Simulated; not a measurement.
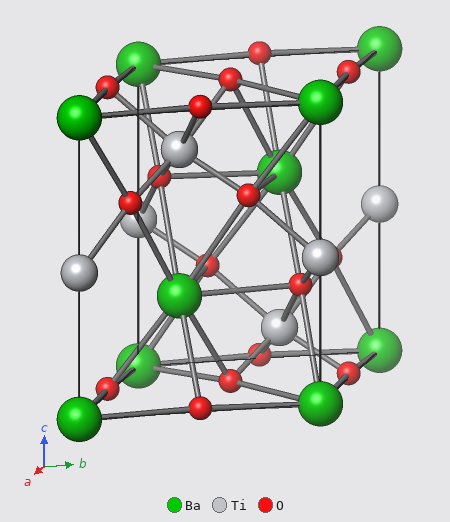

This ball-and-stick model is shown slightly off an axis. Atoms at the boundary of the conventional unit cell (the box) are drawn once for each face, edge or corner they touch.

Unit-cell dimensions: a = 5.586 Å, b = 5.586 Å, c = 6.869 Å, α = 90.00°, β = 90.00°, γ = 120.00°.

The composition is BaTiO3.

Q: What kind of lattice is this?

A: Rhombohedral (trigonal R) lattice; the crystal system is trigonal.

Q: Name the space group.

A: R3m (No. 160), with Ba on 3a, Ti on 3a and O on 9b.

Q: To which atoms is each Ti bonded?

A: Each Ti has six O in a distorted octahedral arrangement at about 1.9 to 2.1 Å.

Q: What do the bonds build: molecules, chains, layers or a framework?

A: The bonds build a three-dimensional framework.

Where the cell comes from: a structure as deposited in the Crystallography Open Database, scaled to 96.4 % of the listed volume. No relaxation was applied. It went into a calculation with the program.

At this level of theory the cell isn't at rest (compressed, at 9 GPa), so its distances can differ from those at equilibrium, the more so the softer the solid.

The run behind this (10 atoms in its input) took 72 s of wall time on 2 threads (processor not recorded). Command: `dft run input.yaml --threads 2 --pin off --max-ram 5120MiB --backend cpu --events-out ev --progress --plain --runs-dir out`. The program was a development build.
